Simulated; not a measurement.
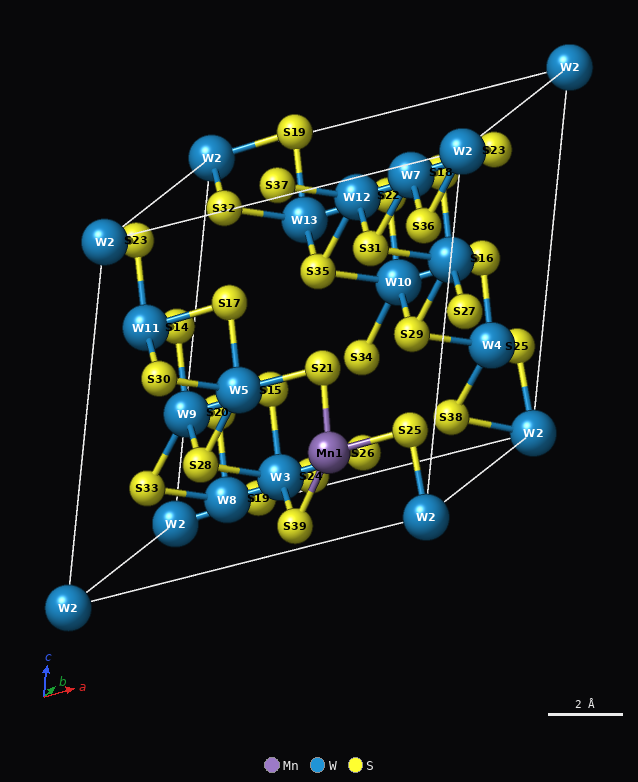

Figure 1. The starting structure (ball-and-stick view of the cell of the calculation, seen slightly off an axis; atoms are numbered from 1 in the order of the input). An atom can appear more than once, as a periodic image.

**Run report: MnW12S26 (charge −1), geometry relaxation (part 1 of 3)**

System: MnW12S26 (defect cell, 39 atoms in the cell, total charge −1).
Method: DFT PBE, scalar-relativistic, plane waves, PAW, spin-polarised.

The structure derives from a Materials Project entry. It belongs to a series of runs on one base structure; here: Mn on a W site (a), charge -1, atoms relaxed at the host's cell, started again with a moment of 4 μB. Figures and captions count atoms from 1; the log counts them from 0 in places.

### Input
```yaml
crystal:
  lattice:
    - [-4.781620989, -4.601116942, 7.4744493696]
    - [6.375494652, -1.8404467768, 7.4744493696]
    - [-1.593873663, 6.4415637188, 7.4744493696]
  atoms:
    - { symbol: Mn, position: [0.6818438761, 0.0859818127, 0.2344358337], spin: 4.0 }
    - { symbol: W, position: [0.0021013406, 0.0030431917, -0.0028960429] }
    - { symbol: W, position: [0.4643479349, 0.3861897807, 0.151721539] }
    - { symbol: W, position: [0.924063955, 0.7675909214, 0.310607549] }
    - { symbol: W, position: [0.3868585204, 0.1526021164, 0.4628019523] }
    - { symbol: W, position: [0.8479692823, 0.5383620028, 0.6159410263] }
    - { symbol: W, position: [0.7745410712, 0.3090895857, 0.9186463975] }
    - { symbol: W, position: [0.2315135208, 0.6935525026, 0.0772005316] }
    - { symbol: W, position: [0.1563579571, 0.4628934817, 0.3830261584] }
    - { symbol: W, position: [0.6184683241, 0.8421581971, 0.5416300577] }
    - { symbol: W, position: [0.0800225027, 0.2310315882, 0.6912127802] }
    - { symbol: W, position: [0.5398464761, 0.6166189008, 0.845810788] }
    - { symbol: W, position: [0.3086875991, 0.9229525756, 0.7706243601] }
    - { symbol: S, position: [0.0985832672, 0.4805817468, 0.6329289105] }
    - { symbol: S, position: [0.4064552961, 0.402829031, 0.4022625291] }
    - { symbol: S, position: [0.8672781799, 0.7870917575, 0.5585828768] }
    - { symbol: S, position: [0.3294084693, 0.172127634, 0.7112459055] }
    - { symbol: S, position: [0.7898036981, 0.5584194758, 0.8653112393] }
    - { symbol: S, position: [0.2497731134, 0.9430724299, 0.0205286676] }
    - { symbol: S, position: [0.1738744732, 0.7133125293, 0.3262852553] }
    - { symbol: S, position: [0.6373857237, 0.0939968367, 0.4744355435] }
    - { symbol: S, position: [0.5583639427, 0.8661030296, 0.7890837254] }
    - { symbol: S, position: [0.0221425967, 0.250807085, 0.9400529238] }
    - { symbol: S, position: [0.482043494, 0.6352627518, 0.0951450426] }
    - { symbol: S, position: [0.9248980974, 0.0251746261, 0.2493687585] }
    - { symbol: S, position: [0.7127397404, 0.3204029863, 0.1724236412] }
    - { symbol: S, position: [0.9587053995, 0.3407076786, 0.4930435174] }
    - { symbol: S, position: [0.2669165576, 0.2633114603, 0.2627593076] }
    - { symbol: S, position: [0.7268309741, 0.6466154598, 0.4181236352] }
    - { symbol: S, position: [0.1890514636, 0.0318053353, 0.5708942121] }
    - { symbol: S, position: [0.6489838084, 0.4175702693, 0.7244648298] }
    - { symbol: S, position: [0.1090303545, 0.802327012, 0.8797851769] }
    - { symbol: S, position: [0.0330714124, 0.5724933397, 0.1855063998] }
    - { symbol: S, position: [0.5016620547, 0.9582926155, 0.3387373766] }
    - { symbol: S, position: [0.4175119892, 0.7252424165, 0.64822303] }
    - { symbol: S, position: [0.881644863, 0.1103436422, 0.7995457036] }
    - { symbol: S, position: [0.3419235553, 0.4951384103, 0.9550186064] }
    - { symbol: S, position: [0.7934385984, 0.8937206502, 0.1179369884] }
    - { symbol: S, position: [0.5772041554, 0.184877691, 0.0368773455] }
  host:
    lattice:
      - [1.593873663, 0.9202233884, 7.4744493696]
      - [-1.593873663, 0.9202233884, 7.4744493696]
      - [0.0, -1.8404467768, 7.4744493696]
    atoms:
      - { symbol: W, position: [0.0006774491, 0.0006774491, 0.0006774491] }
      - { symbol: S, position: [0.4040742703, 0.4040742703, 0.4040742703] }
      - { symbol: S, position: [0.2639482806, 0.2639482806, 0.2639482806] }
total_charge: -1
basis:
  ecutwfc: 420
  xc_grid: 2
kpoints:
  mp_grid: { grid: [2, 2, 2], shift: [0.5, 0.5, 0.5] }
hamiltonian:
  xc: pbe
scf:
  occupations: { method: gaussian, width: 0.01 }
output:
  forces: true
  stress: false
  eigenvalues: true
  populations: true
  charged_corrections:
    defect_position: [0.69298514, 0.07760053, 0.23144668]
    epsilon: [[11.5894, 0.0, 0.0], [0.0, 11.5894, 0.0], [0.0, 0.0, 3.2073]]
  write_density: true
  write_potential: true
  elf: true
  volumetric_format: npy
magnetization:
  spin_polarized: true
relax:
  adjacent_minimum: "off"
  f_tol: 0.025
  max_steps: 45
```

Command:
```bash
dft run input.yaml --threads 4 --pin off --max-ram 10240MiB --backend cpu --events-out ev --progress --plain --runs-dir out
```

### What the program printed
```
Engine: dft, x86_64-unknown-linux-gnu
Pseudopotentials: kind: paw
Pseudopotential: Mn, paw, valence charge 15, recommended cutoff 420 eV (normal), Mn.paw
Pseudopotential: W, paw, valence charge 14, recommended cutoff 420 eV (normal), W.paw
Pseudopotential: S, paw, valence charge 6, recommended cutoff 420 eV (normal), S.paw
Functional definition: PBE
  parameter kappa = 0.804
  parameter beta = 0.06672455060314922
  exchange = pbe_x(kappa = kappa, mu = beta*pi^2/3)
  correlation = pbe_c(beta = beta)
Crystal: 39 atoms, lattice volume = 855.108 Å³
Basis set: ecut = 420 eV, 16705 PW (Γ), exchange–correlation on 144×144×144 points (8 copies of the dense FFT grid, shifted against one another)
Bands: 211, of which v1, the nominal top of the filled ones, is band 170 counted from 1 (169 counted from 0)
Symmetry: 1 space group operations
Space group: P1 (ITA 1), of the structure as read, at distance tolerance 9.5e-5 Å
Magnetic group: BNS 1.1 (UNI 1), of the structure as read, at distance tolerance 9.5e-5 Å
k-points: 4 of 8 (time reversal used)
Non-local potential: Mn, projectors of the file, l = 0: 3, l = 1: 2, l = 2: 3, l = 3: 1
Non-local potential: W, projectors of the file, l = 0: 3, l = 1: 2, l = 2: 2, l = 3: 1
Non-local potential: S, projectors of the file, l = 0: 2, l = 1: 2, l = 2: 2
PAW form: soft (Blöchl's): semilocal exchange-correlation on the pseudo side does not see the compensation charge
PAW one-centre angular grid: Mn, 590 points (default); XC on 64 Gauss nodes
PAW one-centre angular grid: W, 590 points (default); XC on 64 Gauss nodes
PAW one-centre angular grid: S, 110 points (default); XC on 64 Gauss nodes
Initial density: superposition of atomic densities (chi_scale 0.1, normalization cell, long waves kept (reshape's long-wave potential 0.36 eV rms))
Starting moments: Σ|m| = 4 μB on 1 of 39 sites
Initial wavefunctions: pseudopotential atomic-orbital guess
Functional: x = pbe(κ = 0.804, μ = 0.2195149727645171), c = pbe(β = 0.06672455060314922)
SCF iter   1: F=—  HF=-152001.148384 eV  |F-HF|=—  |Δ(HF+E_count)|=         —  Δρ=3.94e-2 (↑3.74e-2 ↓3.94e-2)  dr2=1.19e2  dr2_m=1.55e-1  M=2.500 μB ∫|m|=4.615 μB  β_m=0.30  ethr=3.10e-3  ⟨swp⟩=8.1  Hψ=7794  notcnv=0  defer=1
Mixer restart at iter 1: flushing history
preconditioner: auto → Resta (q_TF=auto, 2.340 Å⁻¹)  ε∞=6.0  [insulator: Δε(μ)=0.094 eV  Ē_g=8.736 eV  σ=0.010 eV  W_gap=1.00  n_scr=184 (ndim 8)  ℏωp=19.5 eV  f_vac=0.171  D(μ)=0.00/eV (n_scr^D=0)  ε∞_Penn≈6.0]
spin=Collinear: Resta preconditioning applied to the charge; magnetization (m = ρ↑ − ρ↓) channel mixes plain (no charge-response kernel on spin).
SCF iter   2: F=—  HF=-151994.116314 eV  |F-HF|=—  |Δ(HF+E_count)|=    7.03e0  Δρ=1.92e-2 (↑1.92e-2 ↓1.70e-2)  dr2=1.23e1  dr2_m=7.95e-1  M=2.000 μB ∫|m|=3.933 μB  β_m=0.34  ethr=3.10e-3  ⟨swp⟩=4.0  Hψ=3576  notcnv=0  defer=274
preconditioner: auto → none  [metal: Δε(μ)=0.005 eV  Ē_g=8.427 eV  σ=0.010 eV  W_gap=0.27  n_scr=184 (ndim 8)  ℏωp=19.5 eV  f_vac=0.173  D(μ)=33.71/eV (n_scr^D=264)]
SCF iter   3: F=—  HF=-151991.797476 eV  |F-HF|=—  |Δ(HF+E_count)|=    2.32e0  Δρ=1.25e-2 (↑1.25e-2 ↓1.17e-2)  dr2=3.27e0  dr2_m=5.73e-1  M=2.000 μB ∫|m|=3.736 μB  β_m=0.38  ethr=3.10e-3  ⟨swp⟩=3.0  Hψ=3305  notcnv=0  defer=269
SCF iter   4: F=—  HF=-151992.743080 eV  |F-HF|=—  |Δ(HF+E_count)|=   9.46e-1  Δρ=1.23e-2 (↑1.23e-2 ↓9.47e-3)  dr2=1.04e1  dr2_m=4.13e-1  M=2.000 μB ∫|m|=3.849 μB  β_m=0.32  ethr=9.63e-4  ⟨swp⟩=3.5  Hψ=2571  notcnv=0  defer=269  recentre
SCF iter   5: F=—  HF=-151991.953471 eV  |F-HF|=—  |Δ(HF+E_count)|=   7.90e-1  Δρ=8.14e-3 (↑8.14e-3 ↓6.79e-3)  dr2=2.54e0  dr2_m=2.71e-1  M=2.000 μB ∫|m|=3.486 μB  β_m=0.29  ethr=9.63e-4  ⟨swp⟩=3.0  Hψ=2572  notcnv=0  defer=272
SCF iter   6: F=—  HF=-151991.962914 eV  |F-HF|=—  |Δ(HF+E_count)|=   9.44e-3  Δρ=5.70e-3 (↑5.70e-3 ↓4.09e-3)  dr2=6.57e-1  dr2_m=1.57e-1  M=2.000 μB ∫|m|=3.586 μB  β_m=0.30  ethr=7.48e-4  ⟨swp⟩=3.0  Hψ=2174  notcnv=0  defer=271
SCF iter   7: F=—  HF=-151992.168338 eV  |F-HF|=—  |Δ(HF+E_count)|=         —  Δρ=7.78e-3 (↑7.78e-3 ↓6.84e-3)  dr2=3.72e-1  dr2_m=3.91e-1  M=2.000 μB ∫|m|=3.021 μB  β_m=0.30  ethr=1.93e-4  ⟨swp⟩=3.8  Hψ=2454  notcnv=0  defer=271
SCF iter   8: F=—  HF=-151992.117043 eV  |F-HF|=—  |Δ(HF+E_count)|=   5.13e-2  Δρ=3.96e-3 (↑3.56e-3 ↓3.96e-3)  dr2=1.31e-1  dr2_m=8.05e-2  M=2.000 μB ∫|m|=2.965 μB  β_m=0.42  ethr=1.09e-4  ⟨swp⟩=4.2  Hψ=2639  notcnv=0  defer=271
SCF iter   9: F=—  HF=-151992.197639 eV  |F-HF|=—  |Δ(HF+E_count)|=   8.06e-2  Δρ=4.05e-3 (↑4.05e-3 ↓2.96e-3)  dr2=8.47e-1  dr2_m=5.52e-2  M=2.000 μB ∫|m|=2.824 μB  β_m=0.30  ethr=3.86e-5  ⟨swp⟩=4.8  Hψ=3137  notcnv=0  defer=271  recentre
SCF iter  10: F=—  HF=-151992.109733 eV  |F-HF|=—  |Δ(HF+E_count)|=   8.79e-2  Δρ=1.89e-3 (↑1.82e-3 ↓1.89e-3)  dr2=7.16e-2  dr2_m=2.27e-2  M=2.000 μB ∫|m|=2.813 μB  β_m=0.27  ethr=3.86e-5  ⟨swp⟩=4.6  Hψ=2655  notcnv=0  defer=271
SCF iter  11: F=—  HF=-151992.107084 eV  |F-HF|=—  |Δ(HF+E_count)|=   2.65e-3  Δρ=1.03e-3 (↑1.03e-3 ↓9.46e-4)  dr2=1.23e-2  dr2_m=6.29e-3  M=2.000 μB ∫|m|=2.757 μB  β_m=0.27  ethr=2.11e-5  ⟨swp⟩=3.5  Hψ=2269  notcnv=0  defer=271
SCF iter  12: F=—  HF=-151992.108762 eV  |F-HF|=—  |Δ(HF+E_count)|=   1.68e-3  Δρ=5.17e-4 (↑4.19e-4 ↓5.17e-4)  dr2=1.13e-2  dr2_m=8.48e-4  M=2.000 μB ∫|m|=2.702 μB  β_m=0.26  ethr=3.61e-6  ⟨swp⟩=3.8  Hψ=2843  notcnv=0  defer=271
SCF iter  13: F=—  HF=-151992.108739 eV  |F-HF|=—  |Δ(HF+E_count)|=   2.30e-5  Δρ=3.19e-4 (↑3.19e-4 ↓3.19e-4)  dr2=1.50e-3  dr2_m=4.94e-4  M=2.000 μB ∫|m|=2.692 μB  β_m=0.35  ethr=3.33e-6  ⟨swp⟩=3.2  Hψ=2107  notcnv=0  defer=271
SCF iter  14: F=—  HF=-151992.109850 eV  |F-HF|=—  |Δ(HF+E_count)|=   1.11e-3  Δρ=2.07e-4 (↑1.98e-4 ↓2.07e-4)  dr2=2.34e-3  dr2_m=1.08e-4  M=2.000 μB ∫|m|=2.664 μB  β_m=0.32  ethr=4.41e-7  ⟨swp⟩=2.0  Hψ=3169  notcnv=0  defer=271
SCF iter  15: F=—  HF=-151992.110171 eV  |F-HF|=—  |Δ(HF+E_count)|=   3.21e-4  Δρ=1.11e-4 (↑1.07e-4 ↓1.11e-4)  dr2=1.20e-3  dr2_m=1.45e-5  M=2.000 μB ∫|m|=2.647 μB  β_m=0.25  ethr=4.41e-7  ⟨swp⟩=2.8  Hψ=2817  notcnv=0  defer=271
SCF iter  16: F=—  HF=-151992.110034 eV  |F-HF|=—  |Δ(HF+E_count)|=   1.37e-4  Δρ=7.52e-5 (↑7.52e-5 ↓6.16e-5)  dr2=1.91e-4  dr2_m=2.05e-5  M=2.000 μB ∫|m|=2.648 μB  β_m=0.23  ethr=3.52e-7  ⟨swp⟩=2.0  Hψ=2272  notcnv=0  defer=271
SCF iter  17: F=—  HF=-151992.110032 eV  |F-HF|=—  |Δ(HF+E_count)|=   2.13e-6  Δρ=4.96e-5 (↑4.96e-5 ↓4.68e-5)  dr2=2.85e-5  dr2_m=1.13e-5  M=2.000 μB ∫|m|=2.645 μB  β_m=0.28  ethr=5.60e-8  ⟨swp⟩=1.9  Hψ=1744  notcnv=0  defer=271
SCF iter  18: F=—  HF=-151992.110041 eV  |F-HF|=—  |Δ(HF+E_count)|=   9.70e-6  Δρ=3.25e-5 (↑2.81e-5 ↓3.25e-5)  dr2=1.79e-5  dr2_m=4.64e-6  M=2.000 μB ∫|m|=2.642 μB  β_m=0.34  ethr=8.40e-9  ⟨swp⟩=2.0  Hψ=2946  notcnv=0  defer=271
SCF iter  19: F=—  HF=-151992.110047 eV  |F-HF|=—  |Δ(HF+E_count)|=   5.95e-6  Δρ=2.51e-5 (↑2.51e-5 ↓1.83e-5)  dr2=2.94e-5  dr2_m=1.81e-6  M=2.000 μB ∫|m|=2.639 μB  β_m=0.27  ethr=5.26e-9  ⟨swp⟩=2.0  Hψ=2711  notcnv=0  defer=271
SCF iter  20: F=—  HF=-151992.110046 eV  |F-HF|=—  |Δ(HF+E_count)|=   1.09e-6  Δρ=1.65e-5 (↑1.65e-5 ↓1.16e-5)  dr2=2.33e-6  dr2_m=1.27e-6  M=2.000 μB ∫|m|=2.637 μB  β_m=0.34  ethr=5.26e-9  ⟨swp⟩=2.0  Hψ=2241  notcnv=0  defer=271
SCF iter  21: F=-151992.110035 eV  HF=-151992.110048 eV  |F-HF|=1.30e-5  |Δ(HF+E_count)|=   1.63e-6  Δρ=1.81e-5 (↑1.81e-5 ↓1.80e-5)  dr2=1.54e-5  dr2_m=3.68e-7  M=2.000 μB ∫|m|=2.637 μB  ethr=6.85e-10  ⟨swp⟩=17.6  Hψ=16128  notcnv=0
SCF 1 converged in 21 iterations: F = -151992.110035 eV  dr2 = 1.54e-5
  greatest PAW one-centre occupation: 1.000 electrons in one spin orbital (limit 2), on the Mn atom at site 0 (counted from 0), in its partial waves of l = 1
relax step   1: F+E_penalty+E_count = -151992.11003483 eV  Δ(F+E_penalty+E_count) = +0.000e0 eV  max|allowed force component| = 1.056e-2 eV/Å  Δτ_max = 0.0000 Å  (21 SCF iters, dr2 threshold 1.56e-5 eV, accepted)
Initial density: handed on by an earlier stage of this run
Starting moments: Σ|m| = 4 μB on 1 of 39 sites; this step starts from the density that it was given
Initial wavefunctions: those handed on with the density
iter 1 solved again at ethr=6.59e-10 eV; its pass at ethr=3.10e-3 eV (dr2=2.24e-6 eV) is discarded
SCF iter   1: F=—  HF=-151992.110047 eV  |F-HF|=—  |Δ(HF+E_count)|=         —  Δρ=1.13e-5 (↑1.02e-5 ↓1.13e-5)  dr2=2.24e-6  dr2_m=7.28e-7  M=2.000 μB ∫|m|=2.636 μB  β_m=0.65  ethr=6.59e-10  ⟨swp⟩=1.0  Hψ=3952  notcnv=0
preconditioner: auto → Resta (q_TF=auto, 2.340 Å⁻¹)  ε∞=6.7  [insulator: Δε(μ)=0.278 eV  Ē_g=8.182 eV  σ=0.010 eV  W_gap=1.00  n_scr=184 (ndim 8)  ℏωp=19.5 eV  f_vac=0.189  D(μ)=0.00/eV (n_scr^D=0)  ε∞_Penn≈6.7]
spin=Collinear: Resta preconditioning applied to the charge; magnetization (m = ρ↑ − ρ↓) channel mixes plain (no charge-response kernel on spin).
SCF iter   2: F=—  HF=-151992.110048 eV  |F-HF|=—  |Δ(HF+E_count)|=   4.25e-7  Δρ=1.01e-5 (↑1.01e-5 ↓3.91e-6)  dr2=1.59e-6  dr2_m=2.98e-7  M=2.000 μB ∫|m|=2.636 μB  β_m=0.53  ethr=6.58e-10  ⟨swp⟩=2.0  Hψ=3048  notcnv=0
SCF iter   3: F=—  HF=-151992.110048 eV  |F-HF|=—  |Δ(HF+E_count)|=   5.93e-8  Δρ=4.37e-6 (↑3.90e-6 ↓4.37e-6)  dr2=3.63e-7  dr2_m=1.04e-7  M=2.000 μB ∫|m|=2.636 μB  β_m=0.59  ethr=4.69e-10  ⟨swp⟩=2.0  Hψ=2543  notcnv=0
SCF iter   4: F=—  HF=-151992.110048 eV  |F-HF|=—  |Δ(HF+E_count)|=   1.56e-7  Δρ=1.36e-6 (↑1.36e-6 ↓9.36e-7)  dr2=3.58e-8  dr2_m=6.42e-9  M=2.000 μB ∫|m|=2.635 μB  β_m=0.66  ethr=1.07e-10  ⟨swp⟩=2.0  Hψ=2996  notcnv=0
SCF iter   5: F=—  HF=-151992.110048 eV  |F-HF|=—  |Δ(HF+E_count)|=   3.11e-9  Δρ=7.17e-7 (↑5.89e-7 ↓7.17e-7)  dr2=1.68e-8  dr2_m=2.02e-9  M=2.000 μB ∫|m|=2.635 μB  β_m=0.75  ethr=1.05e-11  ⟨swp⟩=2.0  Hψ=2944  notcnv=0
SCF iter   6: F=-151992.110048 eV  HF=-151992.110048 eV  |F-HF|=3.11e-8  |Δ(HF+E_count)|=   4.13e-9  Δρ=1.02e-6 (↑7.06e-7 ↓1.02e-6)  dr2=3.38e-8  dr2_m=3.39e-10  M=2.000 μB ∫|m|=2.635 μB  ethr=4.95e-12  ⟨swp⟩=7.4  Hψ=10792  notcnv=0
SCF 2 converged in 6 iterations: F = -151992.110048 eV  dr2 = 3.38e-8
relax step   2: F+E_penalty+E_count = -151992.11004777 eV  Δ(F+E_penalty+E_count) = -1.294e-5 eV  max|allowed force component| = 1.045e-2 eV/Å  Δτ_max = 0.0000 Å  (6 SCF iters, accepted)
```

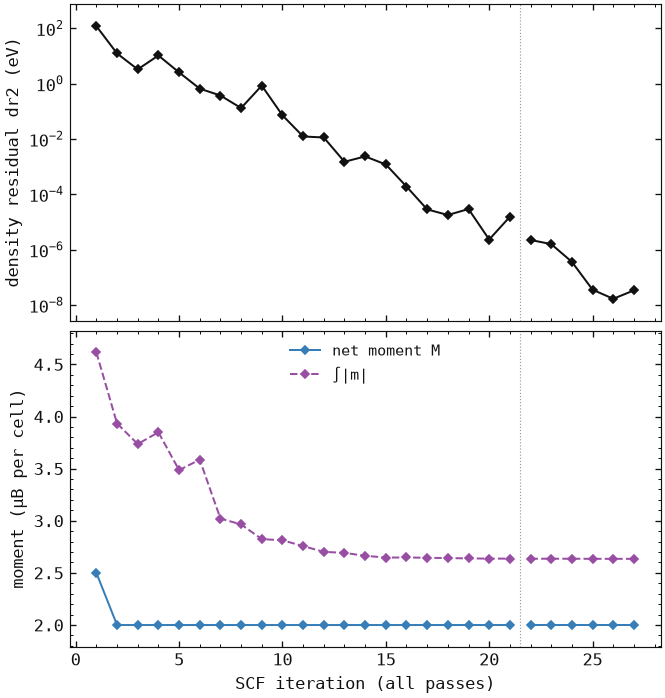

Figure 2. Convergence of the self-consistent field: density residual dr2 and magnetic moment against the SCF iteration. The dotted lines part the SCF passes of the relaxation: geometry steps, rejected trials and re-solves on a re-selected basis. The passes take 21 and 6 iterations. The net moment goes from 2.5 to 2.0 μB per cell.

```
SCF converged after 6 iterations
Magnetization: 2.0000 μB (171.0000 up, 169.0000 down)
Absolute magnetization: 2.6360 μB (∫|ρ↑−ρ↓|, with the PAW one-centre terms)
Spin contamination: 0.0971 ħ² per cell (⟨S²⟩ above its minimum at these occupations)
Per-site moments (μB) at R_I (Å): [(1.5507990242058765, 0.9533959180951378), (0.08786806279222076, 0.9934092143159046), (-0.022621857748376516, 0.9924308303879089), (0.08982383269023933, 0.9936290216822499), (-0.025106901236072024, 0.9920467276308298), (0.011332654040147374, 0.9960641569714476), (0.05503500080235507, 0.9940329287715898), (0.00013653642727848338, 0.9979815695905392), (0.0009517921218009072, 0.9982350862859357), (0.05507569828191231, 0.9943711655602733), (0.010276222871515153, 0.9968383157597995), (0.006294380918979428, 0.9972936622805592), (0.003356282283757243, 0.9987622802656562), (0.0021733861531058898, 0.9977754556064927), (-0.001828200651049959, 0.9992755385842699), (-0.002960215709564432, 0.9936325581898958), (-0.00017604346621636152, 0.995172925590892), (0.0020541069071718992, 0.9951522450928948), (0.0011497899988177893, 0.9963658157765315), (0.0007758556449556918, 0.9970926499662475), (-0.0009775796812706895, 0.9533959180951378), (0.0007148875778088046, 0.9961917963655361), (-0.0029285071556690015, 0.9934092143159046), (-0.001565638038599248, 0.9955943028108629), (-0.014729202195057073, 0.9653781463787935), (-0.0018578654499853606, 0.9537508889824725), (0.0022111350505467082, 0.9977604728414573), (-0.0018539007929227827, 0.9993039068690195), (-0.0029821413138883296, 0.9936290216822499), (-0.0001746070636324566, 0.9951480037035486), (0.0020847032564719186, 0.9951316668294423), (0.0011165808401156887, 0.9963302799375164), (0.0008072870939825445, 0.9970630206339389), (-0.0008523142263344424, 0.9534601240209253), (0.0007002081968348379, 0.9961486843930231), (-0.002927211192133541, 0.9934114188011827), (-0.0015774933136090182, 0.9955678998109032), (-0.014817934039167282, 0.965325123108067), (-0.0017699557001610885, 0.9537823815168552)]
Free energy (F): -151992.110048 eV
Harris-Foulkes:  -151992.110048 eV  (|F-HF|=3.11e-8)
Internal energy: -151992.110048 eV  (E = F + TS)
E sigma→0 (E₀):  -151992.110048 eV
Fermi energy:    8.949265 eV
```

Timing: the PBE relaxation behind this (39 atoms in its input) needed 1.7 min of wall time on 4 threads of Intel Xeon 6975P-C (Granite Rapids), with a peak memory of 3.9 GiB. The machine was shared, and the program was a development build.
